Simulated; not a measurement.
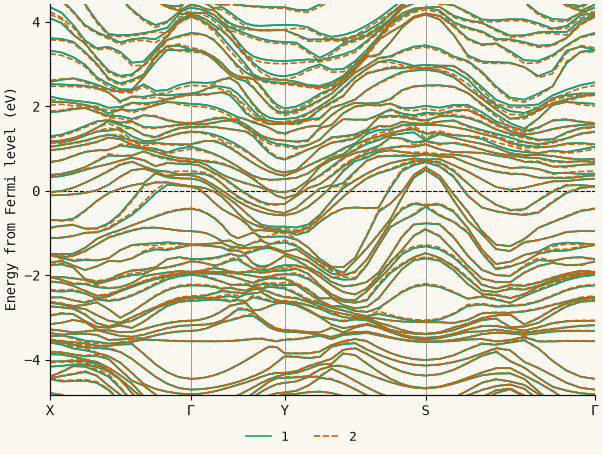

Band structures of a (101) slab cut from TaRu (P4/mmm), ended by TaRu planes, 10 atoms in the cell, by two methods on the same cell. Each is counted from its own Fermi level.

> Which curve is which? The methods: PBE+SOC, PBE.

1 is PBE+SOC; 2 is PBE. PBE+SOC gives a metal and PBE gives a metal. Spin-orbit coupling splits levels that are degenerate without it.

Settings. PBE+SOC: DFT PBE, spin-orbit coupling, plane waves, PAW, 11×8×1 k mesh, 420 eV cutoff. PBE: DFT PBE, scalar-relativistic, plane waves, PAW, no spin polarisation, 11×8×1 k mesh, 420 eV cutoff.

Run times: of two timed runs behind this (inputs of 10 atoms), the shorter took 74 s of wall time and the longer 11 min, on 4 threads of AMD EPYC 7B13 (Zen 3). The hosts were shared, and the program was a development build.
